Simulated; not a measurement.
# A point defect in ZnInGaO4: what the electrons do

Supercell: a = 5.82 Å, b = 8.93 Å, c = 10.08 Å, α = 90.00°, β = 90.00°, γ = 102.55°.

These are results of an electronic-structure code, DFT PBE, scalar-relativistic, plane waves, PAW, not measurements.

Core electrons are frozen (PAW), so the maps are meaningful between the atoms, not at the nuclei.

Part 1: The defect

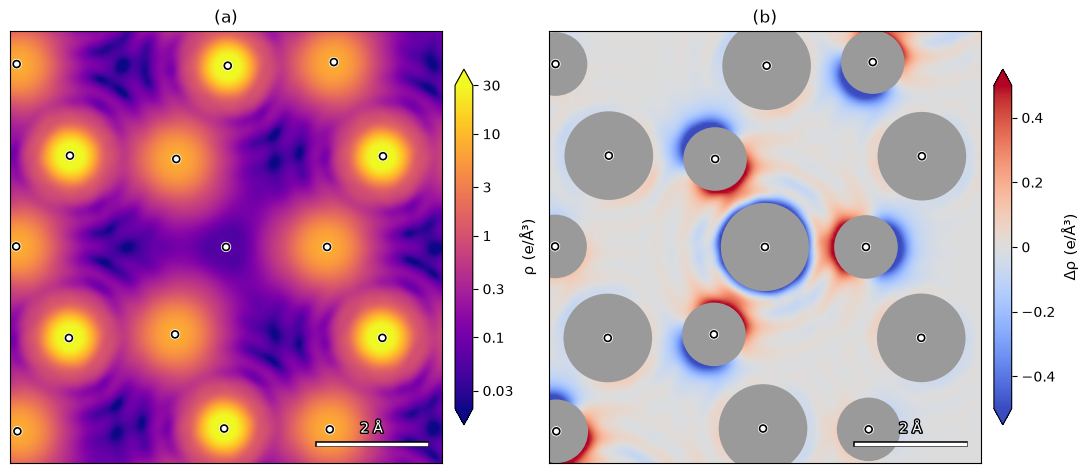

A point defect in ZnInGaO4, in a 42-site supercell (relaxed): (a) valence pseudo-density and (b) its difference from the perfect crystal, on a plane through the defect site (centre) and two of its neighbours; periodic copies of the defect may show near the edges. Circles mark nuclei; grey discs cover the cores in (b).

Host space group R3m; k mesh 2×2×1, Gaussian smearing of 0.05 eV; spin-polarised. The host cell comes from a database of computed structures, not from a measurement. Periodic copies of the defect are only 5.8 Å apart, so its states may overlap. The defect started at one place with small seeded moments; other sites and spin states weren't tried.

Question: Which defect is it: Al on a gallium site, an oxygen vacancy or interstitial Li?

Answer: Al on a gallium site: the site holds an atom whose density differs from that of its host twins. Counted by group, the number of valence electrons is unchanged (the map also holds the semicore shells that the PAW files keep).

Part 2: States near the Fermi level

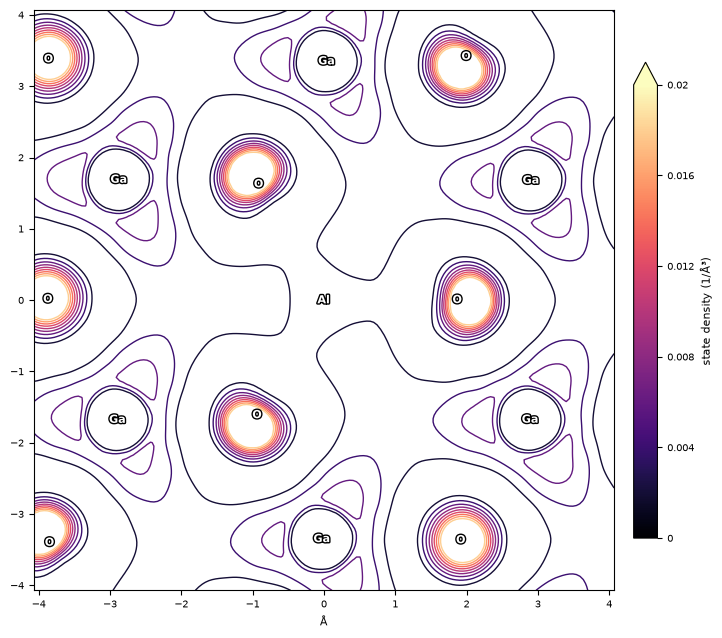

Al on a gallium site in ZnInGaO4 (42-site supercell, relaxed). Density of the Kohn–Sham states between +0.58 and +1.19 eV from the Fermi level (set midway between the highest filled and lowest empty level), scaled to one electron: a map on a plane through the defect site (centre) and two of its neighbours; periodic copies of the defect may show near the edges.

Question: Describe this state.

Answer: The state is spread over much of the cell: about 15 % lies on the six atoms within 2.0 Å of the site, out of 42.
Shares are sums over atomic cells sized by the Bader volumes.
Projected on a minimal set of atomic orbitals, a measure other than the cells, its character is O 2s (30 %), In 5s (25 %) and Zn 4s (20 %).
The window holds 0.5 one-electron states a cell.
The perfect supercell's gap on this k mesh is 1.1 eV (semilocal functionals narrow gaps, and a coarse mesh can miss the band edges).

Part 3: Changing the charge

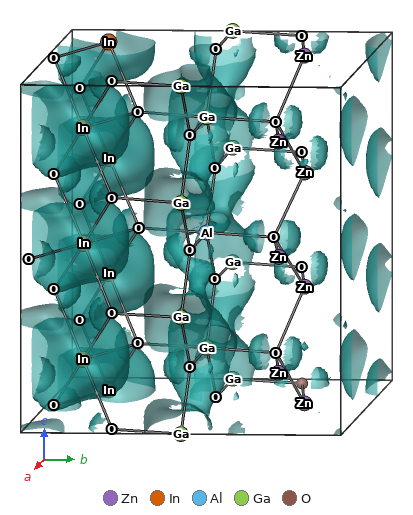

Al on a gallium site in ZnInGaO4 (42-site supercell, charge −1 at the neutral defect's positions). Change of density from the neutral defect, for each electron added, positive where density is gained: teal surfaces at +0.003, none at −0.003 1/Å³, in the supercell (defect at the centre) seen slightly off an axis (the regions close to the nuclei are left out). Cores are masked to 0.8 Å (Zn), 0.9 Å (In), 0.8 Å (Al), 0.8 Å (Ga) and 0.6 Å (O).

Host space group R3m; k mesh 2×2×1, Gaussian smearing of 0.05 eV; spin-polarised; the charge is compensated by a uniform background, with no correction for the cell's size. The host cell comes from a database of computed structures, not from a measurement. Periodic copies of the defect are only 5.8 Å apart, so its states may overlap. The defect started at one place with small seeded moments; other sites and spin states weren't tried.

Question: Where does the charge come from or go?

Answer: The map is the change of the whole density, so it holds the host's screening as well as the carrier: under 10 % of it stands above the even share that like atoms far from the site hold, and about 15 % lies on the six atoms within 2.0 Å of the site, out of 42.
- Shares are sums over atomic cells sized by the Bader volumes.
- Neither charge state keeps a moment in this calculation; in the one with an odd electron count both spins share partly filled bands, which isn't shown to be the ground state.
- The charged cell has no gap at its Fermi level and the moment changes by less than the charge: the charge is exchanged largely with partly filled bands or levels, so in this small cell it isn't a clean charge state of the defect, whatever the isolated defect does.

Timing: 5 timed runs behind this (inputs of 42 atoms) took 12 s to 3.7 min of wall time each (median 1.9 min), on 4 threads of Intel Xeon Platinum 8259CL (Skylake/Cascade Lake). Launch command: `dft run input.yaml --threads 4 --pin off --max-ram 10240MiB --backend cpu --events-out ev --progress --plain --runs-dir out`. The machines were shared, so the times are rough. The program was a development build.
